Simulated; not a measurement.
System: BePd.

Input

```
crystal:
  lattice:
    - [2.855195, 0.0, 0.0]
    - [0.0, 2.855195, 0.0]
    - [0.0, 0.0, 2.89739]
  atoms:
    - { symbol: Be, position: [0.0, 0.0, 0.0] }
    - { symbol: Pd, position: [0.5, 0.5, 0.5] }
basis:
  ecutwfc: 500
kpoints:
  mp_grid: { grid: [16, 16, 16] }
hamiltonian:
  xc: r2scan
scf:
  occupations: { method: gaussian, width: 0.15 }
output:
  forces: true
  stress: true
  eigenvalues: true
  write_density: true
  write_potential: true
  elf: true
  volumetric_format: npy
```

Command:

```sh
dft run input.yaml --threads 1 --pin off --max-ram 2560MiB --backend cpu --events-out ev --progress --plain --runs-dir out
```

Below, planes, directions and counts refer to the conventional cell (a = 2.86 Å, b = 2.86 Å, c = 2.90 Å, α = 90.00°, β = 90.00°, γ = 90.00°).

Space group P4/mmm; changed on purpose from its base cell (strain +0.015 along x and y, +0.030 along z, atoms carried along); computed pressure about −10 GPa in this cell.

Theory: DFT r2SCAN, scalar-relativistic, plane waves, PAW.

Question: Predict the valence pseudo-density and electron localisation function between the atoms.

Answer: Be–Pd (2.48 Å): ρ at the midpoint is about 0.33 e/Å³; the ELF is about 0.30 at the midpoint: no localised pair shows between them.

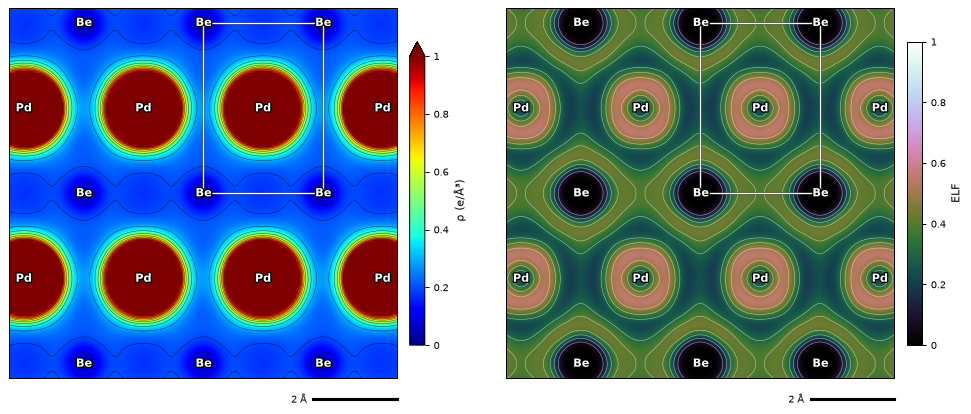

Computed valence pseudo-density and electron localisation function on the (101) plane of the conventional cell, in this order. 

Core electrons are frozen (PAW), and the valence fields are smoothed inside the atomic spheres.

Timing: the r2SCAN single point behind this (2 atoms in its input) took 18 s (wall time) on one thread of Arm Neoverse V2, with a peak memory of 0.45 GiB. The host was shared with other jobs. The program was a development build.
